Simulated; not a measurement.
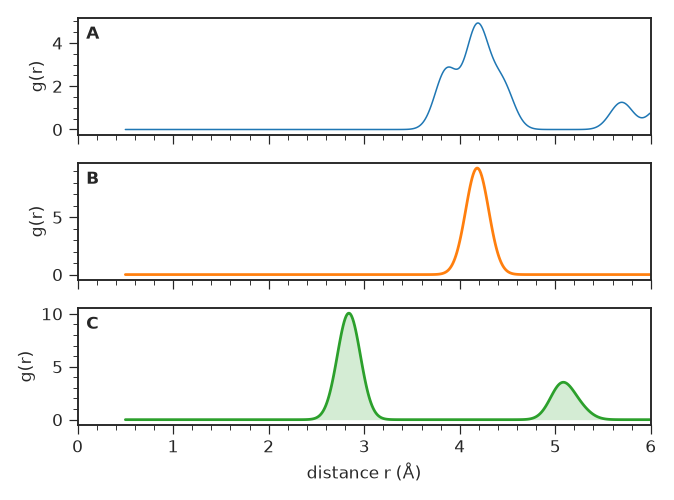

Element-resolved g(r), computed from the atomic positions of Cs₂O, each distance broadened by a Gaussian of σ = 0.12 Å. Structure used: a calculation's input that goes back to an entry of the Crystallography Open Database (an earlier step may have relaxed or displaced it).

Space group R-3m:H (No. 166). a = 4.188 Å, b = 4.188 Å, c = 20.270 Å, α = 90.00°, β = 90.00°, γ = 120.00°
```csv
atom,site,symmetry,x,y,z
Cs,6c,3m,0.0000,0.0000,0.2588
O,3a,-3m,0.0000,0.0000,0.0000
```

### The panels are unlabelled. Name the pair for each.

panel A is Cs–Cs (first distance 3.87 Å); panel B is O–O (first distance 4.19 Å); panel C is Cs–O (first distance 2.85 Å).

### Give the first two coordination shells of each pair (distances closer than 0.12 Å counted as one shell; neighbours averaged over all atoms of the first element).

```csv
pair,first shell (Å),neighbours in it,second shell (Å),neighbours in the second
Cs–Cs,3.87,3 Cs per Cs,4.19,6
O–O,4.19,6 O per O,beyond the range,–
Cs–O,2.85,3 O per Cs,5.07,3
```

The calculation behind this (3 atoms in its input) needed 3.4 min of wall time on one NVIDIA H100 GPU, with 2 threads of AMD EPYC 7R13 (Zen 3). The host was shared with other jobs. The program was a development build.
